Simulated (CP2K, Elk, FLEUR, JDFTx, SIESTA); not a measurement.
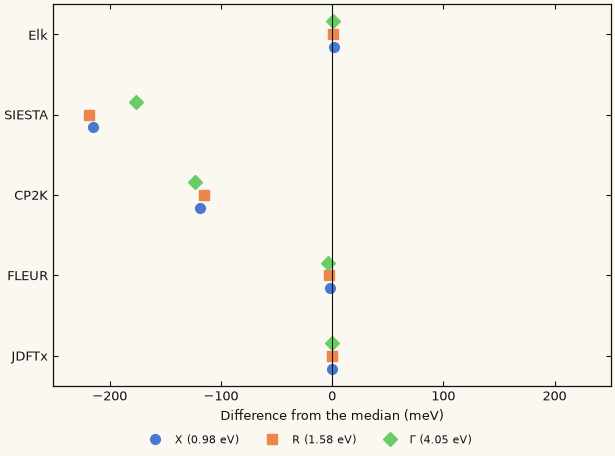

Lowest conduction level at each named k point, counted from the valence-band top at R, for CsCl-type CsAu, space group Pm-3m (No. 221), 2 atoms in the cell; cubic a = 4.258 Å. Five programs ran PBE (no spin polarisation, no spin-orbit coupling) on the same cell and 6×6×6 k mesh. The plot shows each result less the median of the plane-wave and all-electron runs, which the legend gives.

> How well do the programs agree?

The plane-wave and all-electron programs (FLEUR, JDFTx and Elk) agree within 5 meV at these points. SIESTA departs by up to −218 meV (at R) and CP2K departs by up to −123 meV (at Γ).

| program | kind | valence electrons | X (eV) | R (eV) | Γ (eV) |
| --- | --- | --- | --- | --- | --- |
| JDFTx | plane waves | 28 | 0.980 | 1.585 | 4.050 |
| FLEUR | all-electron | – | 0.978 | 1.582 | 4.046 |
| CP2K | local basis | 20 | 0.861 | 1.470 | 3.927 |
| SIESTA | local basis | 28 | 0.765 | 1.367 | 3.874 |
| Elk | all-electron | – | 0.981 | 1.585 | 4.050 |

Settings. PseudoDojo-SR-PBE-0.5-standard, 1034 eV cutoff, Fermi-Dirac smearing of 0.05 eV (JDFTx). all-electron, Fermi-Dirac smearing of 0.05 eV (FLEUR MaX-R8.1 (later development tree)). POTENTIAL_UZH Au GTH-PBE-q11, Cs GTH-PBE-q9; TZVP-MOLOPT-PBE-GTH basis, Fermi-Dirac smearing of 0.05 eV (CP2K). PseudoDojo 0.4 standard (PBE files), Fermi-Dirac smearing of 0.05 eV (SIESTA). all-electron APW+lo, Fermi-Dirac smearing of 0.05 eV (Elk).

Spin-orbit coupling is left out, which matters for Au and Cs. LDA, GGA and most meta-GGA functionals understate gaps. SIESTA and CP2K: the basis of atomic orbitals isn't converged, which shifts gaps and empty levels.

Wall-clock with 2 atoms in the input: PBE single point in SIESTA, 48 s on one thread, on Arm Neoverse V1. Time covers all that its run computed. The hosts were shared with other jobs, which can slow a run.
